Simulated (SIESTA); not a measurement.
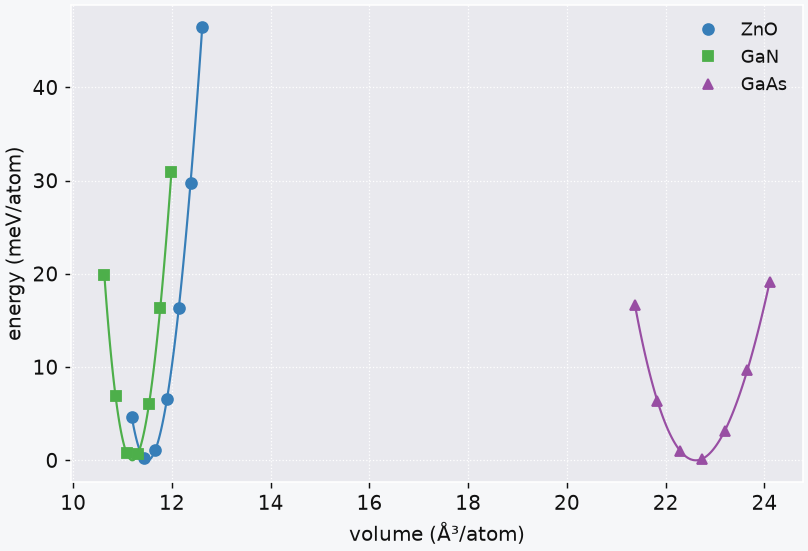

The plot gives the computed energy against volume, with one curve for each compound, for GaAs, GaN and ZnO (all in space group P6_3mc (No. 186)).

How it was computed, with SIESTA 5.4.2: DFT in numerical atomic orbitals with pseudopotentials, no spin polarisation; energies at scaled volumes of the given cell, shape and fractions fixed, counted from the fit's minimum, third-order Birch-Murnaghan fit. Level: LDA.

```tsv
setting	value
occupations	Fermi–Dirac
smearing width	0.05 eV
```

Settings that differ: ZnO: k mesh 9×9×5, potentials PseudoDojo-0.4-standard, converted-to-PSML; GaN: k mesh 10×10×5, potentials PseudoDojo-0.4-standard,-converted-to PSML,-two-zetas-on-semicore-shells; GaAs: k mesh 8×8×4, potentials PseudoDojo-0.4-standard, converted-to-PSML.

> Order the curves by fitted equilibrium volume, smallest first.

GaN 11.198, ZnO 11.502, GaAs 22.611 Å³/atom.

> Order the curves by fitted bulk modulus, smallest first.

GaAs 70.7, ZnO 164.0, GaN 201.3 GPa.

Limits of the calculation: mulliken charges of long orbitals (GaN); short basis over semicore shells (ZnO); valence orbitals made in semicore potential (ZnO); the atomic fractions, and in a volume scan the shape, are frozen while scaling, which makes layered, chain and framework solids too stiff.
